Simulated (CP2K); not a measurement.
**A series of single points on ScS**

System: ScS (2 atoms in the cell).
Method: Kohn-Sham DFT of a periodic cell, LDA, GTH-PADE with UZH-TZVP basis, no spin polarisation (CP2K 2026.2).

The 6 runs differ only in the geometry, by an even scaling of the cell at fixed fractional positions. The structure derives from an entry of the Crystallography Open Database.

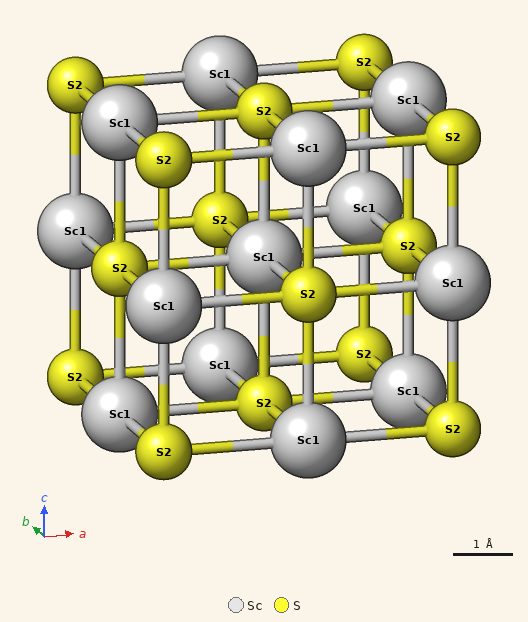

Figure 1. The structure of run 4 (ball-and-stick view of the cell 4 times as large as that of the calculation, set on its symmetry axes, seen slightly off an axis; atoms are numbered from 1 in the order of the input).

**Input of run 4**
```
&GLOBAL
  PROJECT scs_eos
  RUN_TYPE ENERGY_FORCE
  PRINT_LEVEL LOW
&END GLOBAL
&FORCE_EVAL
  METHOD QS
  STRESS_TENSOR ANALYTICAL
  &DFT
    BASIS_SET_FILE_NAME BASIS_MOLOPT_UZH
    POTENTIAL_FILE_NAME GTH_POTENTIALS
    WFN_RESTART_FILE_NAME previous-RESTART.kp
    &MGRID
      CUTOFF 450
      REL_CUTOFF 60
      NGRIDS 4
    &END MGRID
    &QS
      METHOD GPW
      EPS_DEFAULT 1.0E-9
    &END QS
    &KPOINTS
      SCHEME MONKHORST-PACK 9 9 9
      GAMMA_CENTERED T
      SYMMETRY T
      SYMMETRY_BACKEND SPGLIB
    &END KPOINTS
    &SCF
      SCF_GUESS RESTART
      EPS_SCF 1.0E-6
      MAX_SCF 100
      ADDED_MOS 13
      CHOLESKY OFF
      EPS_EIGVAL 1.0E-7
      &DIAGONALIZATION ON
        ALGORITHM STANDARD
      &END DIAGONALIZATION
      &MIXING ON
        METHOD BROYDEN_MIXING
        ALPHA 0.4
        BETA 1.5
        NBUFFER 8
      &END MIXING
      &SMEAR ON
        METHOD FERMI_DIRAC
        ELECTRONIC_TEMPERATURE [K] 1160.452
      &END SMEAR
    &END SCF
    &XC
      &XC_FUNCTIONAL
        &LDA_X
        &END LDA_X
        &LDA_C_PW
        &END LDA_C_PW
      &END XC_FUNCTIONAL
    &END XC
    &PRINT
      &KPOINTS ON
      &END KPOINTS
      &MULLIKEN ON
      &END MULLIKEN
      &MO ON
        ENERGIES T
        OCCUPATION_NUMBERS T
        &EACH
          QS_SCF 0
        &END EACH
        ADD_LAST NUMERIC
      &END MO
    &END PRINT
  &END DFT
  &SUBSYS
    &CELL
      A 3.6771058176 0.0000000000 0.0000000000
      B 1.8385529088 3.1844670505 0.0000000000
      C 1.8385529088 1.0614890169 3.0023443278
      PERIODIC XYZ
    &END CELL
    &COORD
      Sc  3.6771058176 2.1229780337 1.5011721639
      S   0.0000000000 0.0000000000 0.0000000000
    &END COORD
    &KIND Sc
      BASIS_SET TZVP-MOLOPT-PBE-GTH-q11
      POTENTIAL GTH-PADE-q11
    &END KIND
    &KIND S
      BASIS_SET TZVP-MOLOPT-PBE-GTH-q6
      POTENTIAL GTH-PADE-q6
    &END KIND
    &PRINT
      &ATOMIC_COORDINATES ON
      &END ATOMIC_COORDINATES
      &CELL ON
      &END CELL
    &END PRINT
  &END SUBSYS
  &PRINT
    &FORCES ON
    &END FORCES
    &STRESS_TENSOR ON
    &END STRESS_TENSOR
  &END PRINT
&END FORCE_EVAL
```

Command:
```bash
OMP_NUM_THREADS=2 cp2k.psmp -i scs_eos.inp -o scs_eos.out
```

Run 5 differs from it as follows:
```diff
-      A 3.6771058176 0.0000000000 0.0000000000
-      B 1.8385529088 3.1844670505 0.0000000000
-      C 1.8385529088 1.0614890169 3.0023443278
+      A 3.7009837972 0.0000000000 0.0000000000
+      B 1.8504918986 3.2051459874 0.0000000000
+      C 1.8504918986 1.0683819958 3.0218406165
-      Sc  3.6771058176 2.1229780337 1.5011721639
+      Sc  3.7009837972 2.1367639916 1.5109203083
```

**Results, with one run withheld**

| run | volume per atom (Å³) | free energy per atom, from the lowest run given (meV) | pressure (GPa) |
| --- | --- | --- | --- |
| 1 | 16.199 | 2.99 | 2.73 |
| 2 | 16.544 | 0.00 | 0.09 |
| 3 | 16.889 | 2.40 | −2.27 |
| 4 | 17.578 | 21.13 | −6.29 |
| 5 | 17.923 | ? | ? |
| 6 | 18.267 | 55.37 | −9.51 |

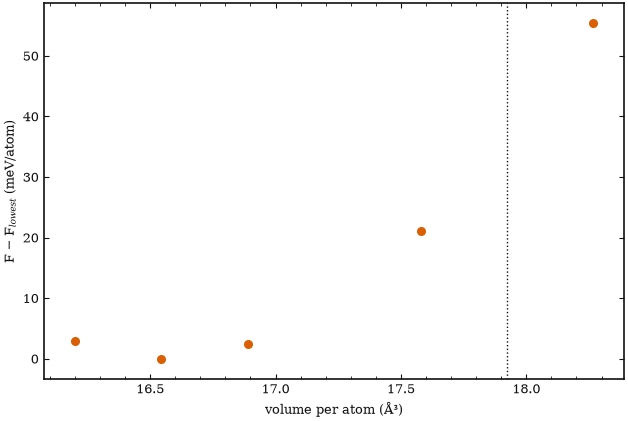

Figure 2. Free energy per atom of the runs given; the dotted line marks run 5.

Estimate the energy of run 5 from the others.

A cubic polynomial in V^(−2/3) (the Birch–Murnaghan form), fitted to the 5 runs given, misses them by under 0.01 meV per atom. With x = V^(−2/3) − 0.15084 Å⁻², it reads F = 5.613 − 3617.4 x + 5.8086e+05 x² + 5.4579e+05 x³ (meV per atom). At run 5 it gives 36.54 meV per atom, and the run itself gives 36.52. The slope of the fit gives a pressure −dF/dV of −7.99 GPa there, and the run prints −7.99 GPa. The fit has its minimum at 16.557 Å³ per atom, where V d²F/dV² gives 119 GPa: the bulk modulus at this level, since symmetry fixes the shape and the positions.

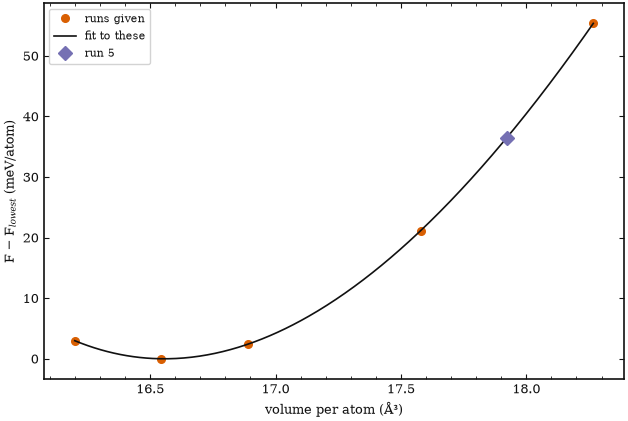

Figure 3. The fit and the withheld run.

**Some lines of the output (run 5)**
```
[...]
 CELL| Volume [angstrom^3]:                                            35.845658
 CELL_REF| Volume [angstrom^3]:                                        35.845658
                        Smear method:                                FERMI_DIRAC
  Step     Update method      Time    Convergence         Total energy    Change
  Fermi energy:                                                 0.35900080881078
  Total energy:                                               -57.02402280759401
  Total energy (extrapolated to T->0):                        -57.02342871066917
 MO| E(Fermi):            0.359001 a.u.          9.768909 eV
```

Notes: The cell holds an odd number of electrons but the run has no spin polarisation, so it comes out as a metal.

Timing: 6 timed runs behind this (LDA single point; inputs of 2 atoms) needed 37 to 45 s of wall time each (median 41 s), on 2 threads of Arm Neoverse V1. The hosts were shared with other jobs.
